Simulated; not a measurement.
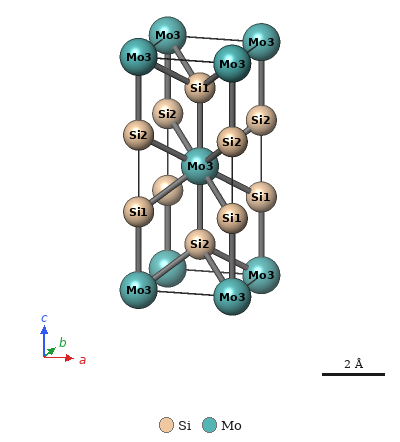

**Figure 1.** The structure as given in the input (ball-and-stick view of the cell 2 times as large as that of the calculation, set on its symmetry axes, seen slightly off an axis; atoms are numbered from 1 in the order of the input).

**Band-structure calculation, with input and output: MoSi₂**

System: MoSi₂ (I4/mmm, 3 atoms in the cell).
Method: DFT r2SCAN, scalar-relativistic, plane waves, PAW, no spin polarisation.

The structure derives from an entry of the Crystallography Open Database. Figures and captions count atoms from 1; the log counts them from 0 in places.

**The program's output**
```
scf.n_extra_bands = 7 over 11 filled bands (N_el = 22.0): the run solves 18 bands
Engine: dft, x86_64-unknown-linux-gnu
Pseudopotentials: kind: paw
Pseudopotential: Si, paw, valence charge 4, recommended cutoff 500 eV (meta_gga), Si.paw
Pseudopotential: Mo, paw, valence charge 14, recommended cutoff 500 eV (meta_gga), Mo.paw
Functional definition: r2SCAN
  parameter k0 = 0.174
  parameter k1 = 0.065
  parameter a1 = 4.9479
  exchange = r2scan_x(k0 = k0, k1 = k1, a1 = a1)
  correlation = r2scan_c
Crystal: 3 atoms, lattice volume = 40.075 Å³
Basis set: ecut = 500 eV, 1023 PW (Γ), exchange–correlation on 144×144×144 points (64 copies of the dense FFT grid, shifted against one another)
Bands: 18, of which v1, the nominal top of the filled ones, is band 11 counted from 1 (10 counted from 0)
Symmetry: 16 space group operations
Space group: I4/mmm (ITA 139), of the structure as read, at distance tolerance 3.4e-5 Å
k-points: 480 of 5832
Non-local potential: Si, projectors of the file, l = 0: 2, l = 1: 2, l = 2: 2
Non-local potential: Mo, projectors of the file, l = 0: 3, l = 1: 2, l = 2: 2, l = 3: 1
PAW form: soft (Blöchl's): semilocal exchange-correlation on the pseudo side does not see the compensation charge
PAW frozen core: Si, regenerated for the run's functional (the file was generated under x = pbe(κ = 0.804, μ = 0.2195149727645171), c = pbe(β = 0.06672455060314922))
PAW frozen core: Mo, regenerated for the run's functional (the file was generated under x = pbe(κ = 0.804, μ = 0.2195149727645171), c = pbe(β = 0.06672455060314922))
PAW one-centre angular grid: Si, 302 points (default); XC on 160 Gauss nodes
PAW one-centre angular grid: Mo, 590 points (default); XC on 160 Gauss nodes
Initial density: superposition of atomic densities (neutral atoms: chi_scale 0, normalization atom), corrected by the library's trained network
Initial wavefunctions: pseudopotential atomic-orbital guess
Functional: x = r2scan, c = r2scan; τ floored in thin density (d = 2e-4 eV/Å³)
SCF iter   1: F=—  HF=-6247.108561 eV  |F-HF|=—  |Δ(HF+E_count)|=         —  Δρ=7.82e-3  dr2=1.80e-2  dr2_τ=3.54e-2  ethr=1.77e-3  ⟨swp⟩=5.3  Hψ=47049  notcnv=0  defer=5
preconditioner: auto → Kerker (q_TF=auto, 2.469 Å⁻¹)  [metal: Δε(μ)=0.010 eV  Ē_g=10.057 eV  σ=0.100 eV  W_gap=0.06  n_scr=10 (ndim 8)  ℏωp=21.9 eV  f_vac=0.000  D(μ)=0.21/eV (n_scr^D=0)]
SCF iter   2: F=—  HF=-6247.145422 eV  |F-HF|=—  |Δ(HF+E_count)|=   3.69e-2  Δρ=4.93e-3  dr2=7.36e-3  dr2_τ=1.31e-4  ethr=8.17e-5  ⟨swp⟩=2.0  Hψ=18341  notcnv=0  defer=857
SCF iter   3: F=—  HF=-6247.144857 eV  |F-HF|=—  |Δ(HF+E_count)|=   5.65e-4  Δρ=6.77e-4  dr2=1.65e-4  dr2_τ=4.56e-5  ethr=3.35e-5  ⟨swp⟩=3.0  Hψ=13934  notcnv=0  defer=857
SCF iter   4: F=—  HF=-6247.144850 eV  |F-HF|=—  |Δ(HF+E_count)|=   6.91e-6  Δρ=2.10e-4  dr2=1.33e-5  dr2_τ=1.08e-6  ethr=7.50e-7  ⟨swp⟩=2.6  Hψ=10832  notcnv=0  defer=857
SCF iter   5: F=—  HF=-6247.144857 eV  |F-HF|=—  |Δ(HF+E_count)|=   6.79e-6  Δρ=5.36e-5  dr2=1.75e-6  dr2_τ=1.70e-7  ethr=6.05e-8  ⟨swp⟩=2.0  Hψ=11138  notcnv=0  defer=857
SCF iter   6: F=—  HF=-6247.144857 eV  |F-HF|=—  |Δ(HF+E_count)|=   2.41e-7  Δρ=2.18e-5  dr2=1.34e-7  dr2_τ=1.17e-8  ethr=7.94e-9  ⟨swp⟩=2.7  Hψ=11682  notcnv=0  defer=857
SCF iter   7: F=-6247.144857 eV  HF=-6247.144857 eV  |F-HF|=2.74e-8  |Δ(HF+E_count)|=   3.03e-7  Δρ=6.22e-6  dr2=1.05e-8  dr2_τ=2.95e-10  ethr=4.55e-10  ⟨swp⟩=8.4  Hψ=40835  notcnv=0
SCF 1 converged in 7 iterations: F = -6247.144857 eV  dr2 = 1.05e-8
  greatest PAW one-centre occupation: 0.997 electrons in one spin orbital (limit 2), on the Mo atom at site 2 (counted from 0), in its partial waves of l = 0
```

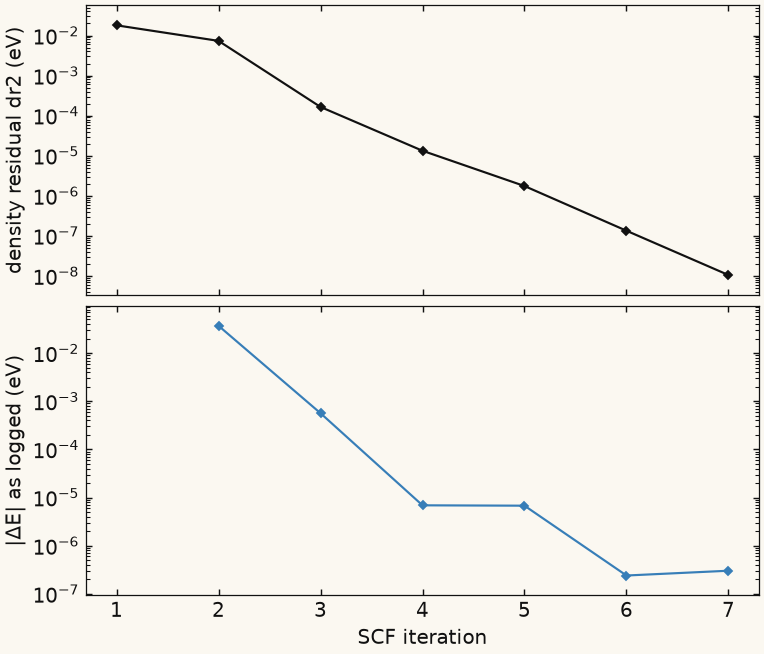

**Figure 2.** Convergence of the self-consistent field: density residual dr2 and size of the energy change against the SCF iteration. The residual falls at every step.

```
NSCF: frozen V_eff on 130 k-points
NSCF: frozen V_eff on 1470 k-points
SCF converged after 7 iterations
Free energy (F): -6247.144857 eV
Harris-Foulkes:  -6247.144857 eV  (|F-HF|=2.74e-8)
Internal energy: -6247.143803 eV  (E = F + TS)
E sigma→0 (E₀):  -6247.144330 eV
Entropy (-TS):   -0.001054 eV (-0.351 meV/atom)
Fermi energy:    16.036872 eV
--- Per-component energies (eV) ---
  E_band       = -60.173782
  E_kinetic    = 530.735346
  E_local      = -1142.898065  (includes V_loc(G=0)·N_el)
  E_nonlocal   = 190.131246
  E_hartree    = 426.637035
  E_xc         = -286.076084
  E_vxc        = -363.274415  (∫ρ·V_xc dr)
  E_paw        = -4256.261451  (= ΣΔE_a)
  E_vpaw       = -149.719944  (= ΣTr[D̂ρ^β])
  E_aug_tail   = 0.000015  (compensation charges beyond the density's cutoff)
  E_vtau       = 21.579021  (kinetic-family band-sum trace: ∫τ·v_τ [+ j·A + Jᵃ·Aᵃ] dr)
  E_ewald      = -1709.037776
  E_core_change = -0.374070  (= ΣΔE_core)
  E_smearing   = -0.001054  (= −TS)
  E_closure    = -0.000000  (closes the sum)
  Σ components = -6247.144857   (vs F -6247.144857, Δ=0.00e0)
--- Forces (eV/Å), atoms counted from 1 ---
  atom   1  Si     0.00000000    -0.00000000     0.00026765
  atom   2  Si    -0.00000000     0.00000000    -0.00026765
  atom   3  Mo     0.00000000     0.00000000    -0.00000000
  max |Σ_I F_I| component: 1.39e-17 eV/Å
--- Stress (GPa, compression-positive) ---
       -0.015700       0.000000       0.000000
        0.000000      -0.015700       0.000000
       -0.000000       0.000000      -0.010423
  P = ⅓ Tr σ = -0.0139 GPa (-0.139 kbar)
--- Band table (eV; the first three rows and the last of 480) ---
  k-point 0: bands = ["-46.6038", "-20.0300", "-19.9411", "-19.9411", "1.8422", "9.2617", "12.5732", "12.9180", "13.2282", "13.2282", "16.3792", "19.4336", "19.5136", "19.7042", "19.7042", "20.4605", "21.4720", "21.4720"]
  k-point 1: bands = ["-46.6026", "-20.0283", "-19.9495", "-19.9482", "1.9440", "9.3515", "12.1323", "12.9406", "12.9661", "13.6995", "15.9862", "19.1605", "19.6033", "19.6379", "19.7605", "20.6839", "21.6800", "21.9808"]
  k-point 2: bands = ["-46.5990", "-20.0234", "-19.9733", "-19.9685", "2.2450", "9.6020", "11.5637", "12.3319", "13.0126", "14.2912", "15.0555", "18.6750", "19.5603", "19.8965", "19.9436", "20.9592", "22.4598", "22.9470"]
  k-point 479: bands = ["-46.6031", "-20.0593", "-19.9431", "-19.9431", "3.8930", "5.3291", "12.3925", "13.7727", "15.4220", "15.4220", "15.4753", "15.4753", "16.5244", "21.2002", "21.8484", "22.5466", "24.7103", "25.4037"]
--- Löwdin populations: 3 sites ---
  site symbol       q [e]
     0     Si      3.8474
     1     Si      3.8474
     2     Mo     14.0819
  spilling = 0.010147 (of n_electrons = 22.000000)
--- Bader charges: 3 sites ---
  site symbol  charge [e]  shift [e]
     0     Si     -0.0783     0.0019
     1     Si     -0.0779     0.0019
     2     Mo      0.1562     0.0038
  estimated error of the sums over rays = 5.4e-4 e
```

**File bader_charges.tsv**
```
# site	symbol	x_ang	y_ang	z_ang	partial_charge_e	electrons	volume_ang3	relative_density_drop	shared_charge_e	partial_wave_shift_e
# quadrature_error_electrons = 5.4e-4
0	Si	0.0000	0.0000	2.6215	-0.07827	14.07827	12.86	-	-0.07827	0.00189
1	Si	0.0000	0.0000	5.1972	-0.07791	14.07791	12.86	-	-0.07791	0.00189
2	Mo	0.0000	0.0000	0.0000	0.15617	41.84383	14.35	-	0.15617	0.00379
```

**File populations.tsv**
```
# site	symbol	l	j	q
# orbitals = lowdin
# n_electrons = 22.000000
# spilling = 0.010147
0	Si	0_3S	-	1.147093
0	Si	1_3P	-	2.700354
1	Si	0_3S	-	1.147093
1	Si	1_3P	-	2.700354
2	Mo	0_4S	-	1.935955
2	Mo	0_5S	-	0.442908
2	Mo	1_4P	-	5.983390
2	Mo	2_4D	-	5.719625
```

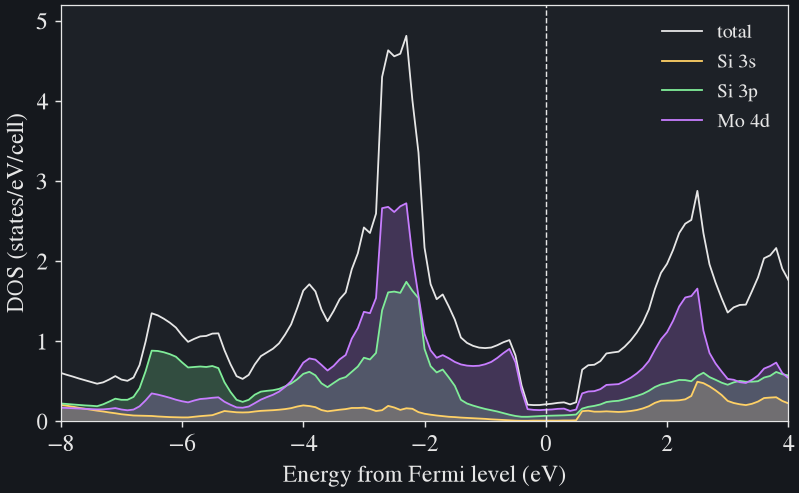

**Figure 3.** Density of states (projected on Löwdin-orthogonalised atomic shells), with energies from the Fermi level. There are states at the Fermi level: a metal at this level of theory.

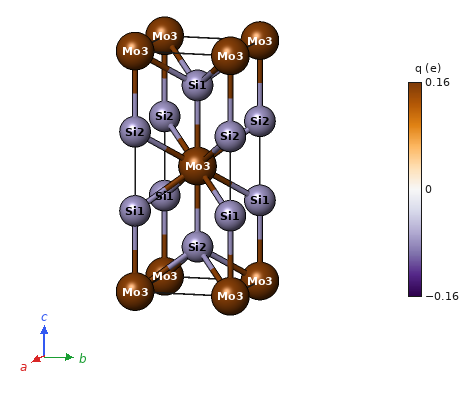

**Figure 4.** Bader charges, as the colour of each atom (ball-and-stick view of the cell 2 times as large as that of the calculation, set on its symmetry axes, seen slightly off an axis; atoms are numbered from 1 in the order of the input). By element: Si −0.08 and Mo +0.16 e.

This output came from the following input.

**Input file**
```yaml
crystal:
  lattice:
    - [-1.6008747234, 1.6008747234, 3.9093339325]
    - [1.6008747234, -1.6008747234, 3.9093339325]
    - [1.6008747234, 1.6008747234, -3.9093339325]
  atoms:
    - { symbol: Si, position: [0.3352877727, 0.3352877727, 0.0] }
    - { symbol: Si, position: [0.6647122273, 0.6647122273, 0.0] }
    - { symbol: Mo, position: [0.0, 0.0, 0.0] }
basis:
  ecutwfc: 500
kpoints:
  mp_grid: { grid: [18, 18, 18] }
  band_path:
    path:
      - [[0.0, 0.0, 0.0], [0.0, 0.0, 0.5], [0.25, 0.25, 0.25], [0.0, 0.5, 0.0], [0.0, 0.0, 0.0], [0.5, 0.5, -0.5], [0.29192269, 0.70807731, -0.29192269]]
      - [[-0.29192269, 0.29192269, 0.29192269], [0.0, 0.0, 0.0]]
      - [[0.0, 0.0, 0.5], [-0.08384538, 0.08384538, 0.5]]
      - [[0.5, 0.5, -0.08384538], [0.5, 0.5, -0.5]]
    npoints: 14
hamiltonian:
  xc: r2scan
scf:
  occupations: { method: gaussian, width: 0.1 }
  n_extra_bands: 7
output:
  forces: true
  stress: true
  eigenvalues: true
  populations: true
  dos: { projected: true, de: 0.02, nscf_kmesh: { grid: [27, 27, 27] } }
  bader: true
```

Launch command:
```bash
dft run input.yaml --threads 1 --pin off --max-ram 2560MiB --backend cpu --events-out ev --progress --plain --runs-dir out
```

**Key numbers**

| quantity | value |
| --- | --- |
| outcome | converged |
| space group (tolerance 0.01 Å) | I4/mmm (139) |
| electrons treated | 22 |
| free energy | −6247.1449 eV |
| Fermi energy | 16.037 eV |
| gap on the k-point mesh | none (metallic) |
| pressure | −0.01 GPa |
| largest force (length of the vector) | under 0.001 eV/Å |
| hardware | 1 thread of Intel Xeon (Sapphire Rapids), 32 GiB of memory available, shared host |
| wall time | 1.8 min |
| peak memory | 1.2 GiB |
